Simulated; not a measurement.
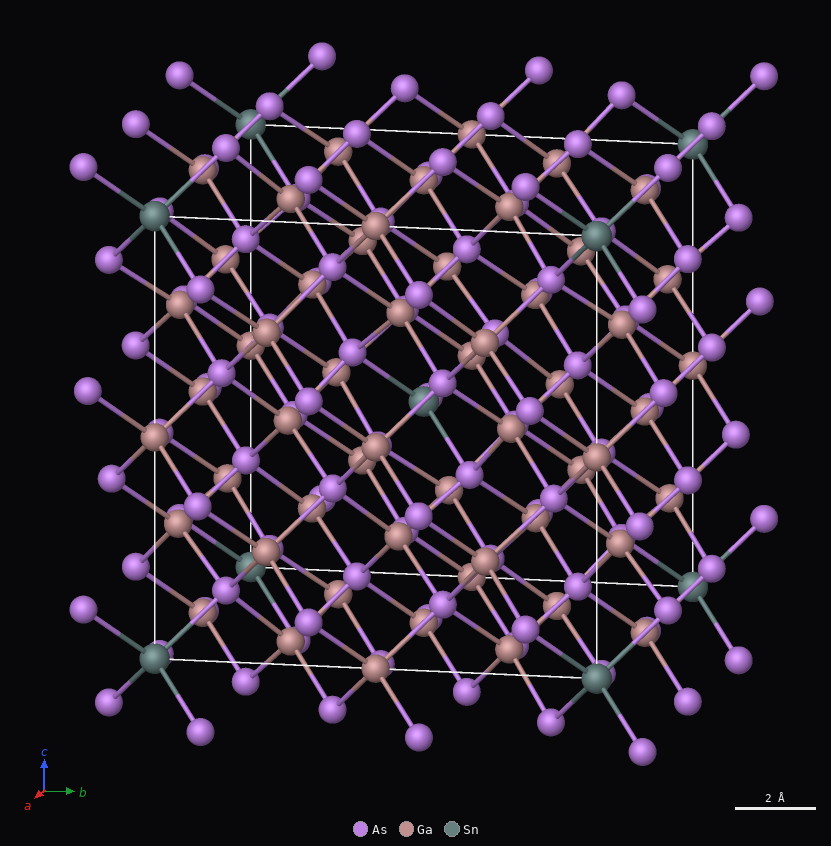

A ball-and-stick rendering, viewed slightly off an axis. One drawn cell (a repeat of the simulation cell) is framed, with atoms on its boundary repeated. Some atoms of the next cells are drawn as well. Cell: a = 11.316 Å, b = 11.316 Å, c = 11.316 Å, α = 90.00°, β = 90.00°, γ = 90.00°.

- Chemical formula Ga₁₅SnAs₁₆.
- Within 0.01 Å the space group is I-43m (No. 217), body-centred cubic.
- Cell content 30 Ga, 2 Sn, 32 As; Z = 2.
- Ga bonds to four As in a tetrahedral arrangement at about 2.4 Å. Sn bonds to four As in a tetrahedral arrangement at about 2.6 Å.
- The bonds build a three-dimensional framework.

The structure comes from a structure listed in the Materials Project, repeated into a supercell with a point defect put in. The atoms were relaxed in a fixed cell with DFT PBEsol, scalar-relativistic, plane waves, PAW.

The PBEsol relaxation behind this (32 atoms in its input) took 7.8 min of wall time on 4 threads of Intel Xeon at 2.7 GHz, with a peak memory of 4.8 GiB. The host was shared, so the time is rough. The program was a development build.
